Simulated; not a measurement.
The input:

```yaml
crystal:
  lattice:
    - [4.1110932, 0.0, 0.0]
    - [0.0, 4.1110932, 0.0]
    - [0.0, 0.0, 4.1110932]
  atoms:
    - { symbol: Au, position: [0.0, 0.0, 0.0] }
    - { symbol: Ag, position: [0.5, 0.5, 0.0] }
    - { symbol: Ag, position: [0.0, 0.5, 0.5] }
    - { symbol: Ag, position: [0.5, 0.0, 0.5] }
kpoints:
  mp_grid: { grid: [7, 7, 7] }
  band_path:
    path:
      - [0.0, 0.0, 0.0]
      - [0.0, 0.5, 0.0]
      - [0.5, 0.5, 0.0]
      - [0.0, 0.0, 0.0]
      - [0.5, 0.5, 0.5]
      - [0.0, 0.5, 0.0]
    npoints: 12
scf:
  occupations: { method: fermi_dirac, width: 0.05 }
hamiltonian:
  xc: lda
  pseudopotentials: { kind: all_electron, lapw: { basis_error: 0.002 } }
output:
  forces: true
  stress: true
  eigenvalues: true
```

System: AuAg3, space group Pm-3m (No. 221), 4 atoms in the cell.

LDA, all-electron LAPW, no spin polarisation, no spin-orbit coupling, 7×7×7 k mesh, Fermi-Dirac smearing of 0.05 eV.

Predict the main features of the band structure. The path is Γ–X–M–Γ–R–X.

A metal: 3 bands cross the Fermi level along this path. Bands cross the Fermi level on every line of the path. At Γ the nearest levels lie 2.00 eV below and 1.54 eV above the Fermi level.

Spin-orbit coupling is left out, which matters for Au. The cell is at −9 GPa in this functional. The cell comes from a database of computed structures, and whether it is the stable form of this composition wasn't checked. Bands are joined in order of energy, so crossings between the computed points show as kinks or gaps.

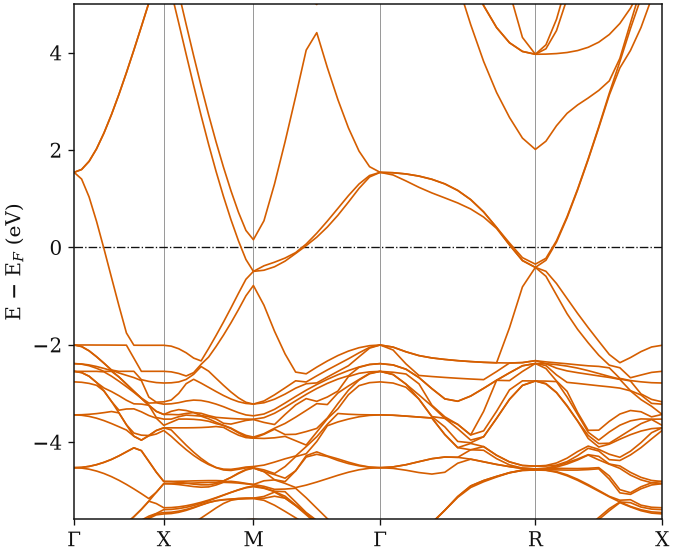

Band structure. Energies are counted from the Fermi level.

Timing: the LDA band structure behind this (4 atoms in its input) took 21 s on 2 threads of Intel Xeon Platinum 8259CL (Skylake/Cascade Lake), with a peak memory of 0.49 GiB. Command: `dft run input.yaml --threads 2 --pin off --max-ram 8192MiB --backend cpu --events-out ev --progress --plain --runs-dir out`. The host was shared with other jobs. The program was a development build.
